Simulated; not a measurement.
```
Na Ta O
1.0
     5.49776    0.00000    0.00000
     0.00000    5.49776    0.00000
     0.00000    0.00000    3.96759
Na Ta O
2 2 6
Direct
  0.00000 0.50000 0.50000
  0.50000 0.00000 0.50000
  0.00000 0.00000 0.00000
  0.50000 0.50000 0.00000
  0.00000 0.00000 0.50000
  0.50000 0.50000 0.50000
  0.30253 0.80253 0.00000
  0.19747 0.30253 0.00000
  0.69747 0.19747 0.00000
  0.80253 0.69747 0.00000
```

Space group P4/mbm.

The calculation used DFT PBE+D3(BJ), scalar-relativistic, plane waves, PAW.

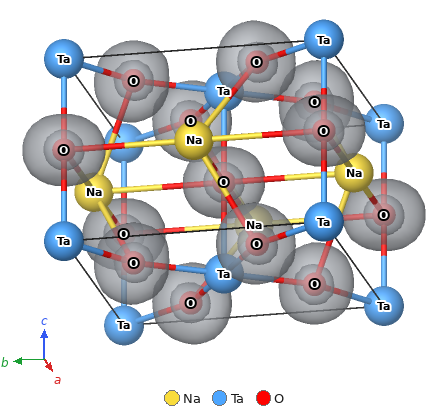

NaTaO₃. Isosurface of the electron localisation function at 0.75 (grey), seen at an oblique angle. Only the valence region is drawn (cores and ρ < 0.01 e/Å³ removed). Sticks mark near contacts.

In a PAW calculation such maps are meaningful between the atoms, not at the nuclei.

Q: What do the ELF domains correspond to?

A: The surface consists of six regions wrapped around O (the valence shell of each), counted in one cell of 10 atoms. Any copies at cell faces, edges or corners count once. Along the contacts the grid gives the following. Ta–O (1.98 Å): the ELF peaks at about 0.80 in the valence shell of O, 0.6 Å from its nucleus, and drops to about 0.20 between the two atoms: no localised pair shows between them. Na–O (2.51 Å): the ELF is about 0.10 at the midpoint: an ionic contact with no shared pair.

Q: Does the calculation give a band gap?

A: It is gapped, with a Kohn–Sham gap of 2.4 eV at the computed k-points, an upper bound to the gap of this method.

The PBE+D3(BJ) cell relaxation behind this (10 atoms in its input) needed 33 s on 2 threads of Arm Neoverse V2, with a peak memory of 0.47 GiB. Command: `dft run input.yaml --threads 2 --pin off --max-ram 5120MiB --backend cpu --events-out ev --progress --plain --runs-dir out`. The host was shared with other jobs. The program was a development build.
